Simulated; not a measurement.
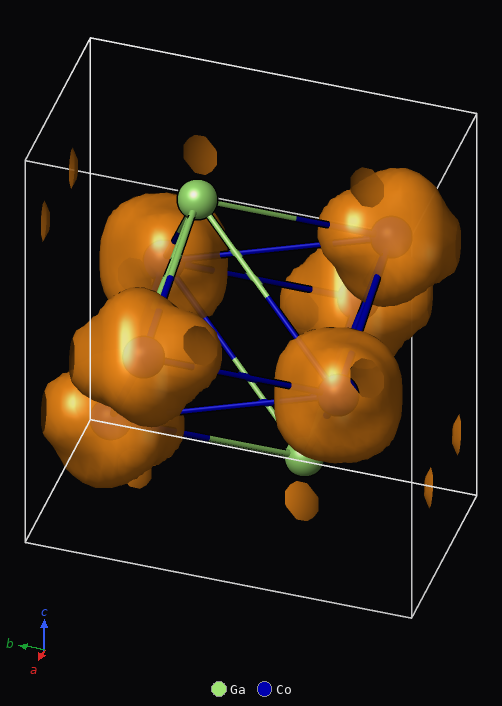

*GaCo3. Density of the Kohn–Sham states from −0.25 to +0.25 eV about the Fermi level (the states at the Fermi level), scaled to one electron a cell: orange surface at 0.02 1/Å³, in the conventional cell seen at an oblique angle.*

Space group P6_3/mmc; spin-polarised. Net moment 10.2 μB in the 8-atom cell of the calculation; not all magnetic orders were tried. r2SCAN tends to overestimate the moments of metals. The cell comes from a database of computed structures, not from a measurement.

These are results of DFT r2SCAN, scalar-relativistic, plane waves, PAW, not measurements.

The plotted fields are those of the smooth pseudo-waves, so they aren't physical inside the PAW spheres.

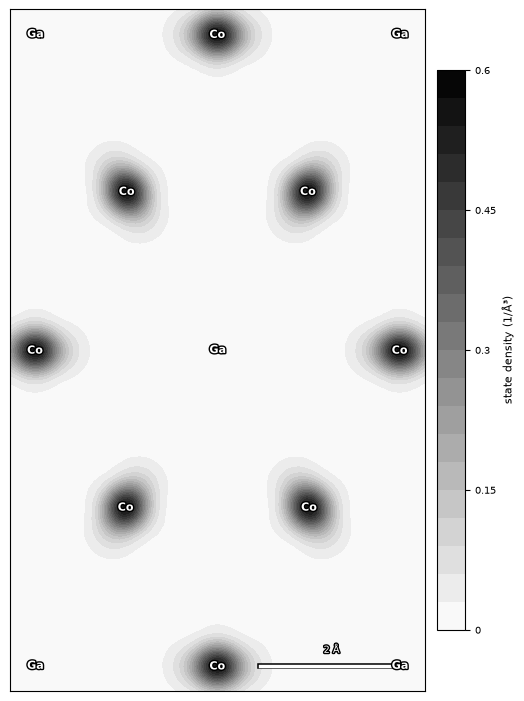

Also shown: a map on the (001) plane of the conventional cell.

What is the character of these states?

Löwdin projections on the PAW files' atomic orbitals give Co 3d (90 %).
In space (atomic cells sized by Bader volumes) the density divides as Co about 95 % and Ga little.
It nearly vanishes midway along the shortest Co–Co contact.
It nearly vanishes midway along the shortest Co–Ga contact.
Its net spin polarisation is −67 % (up less down).
Little of the density lies between the atoms' surroundings.

Timing: of two timed runs behind this (inputs of 8 atoms), the shorter took 4.3 min of wall time and the longer 9 min, on 2 threads of Arm Neoverse N1. Launch command: `dft run input.yaml --threads 2 --pin off --max-ram 4096MiB --backend cpu --events-out ev --progress --plain --runs-dir out`. The hosts were shared with other jobs. The program was a development build.
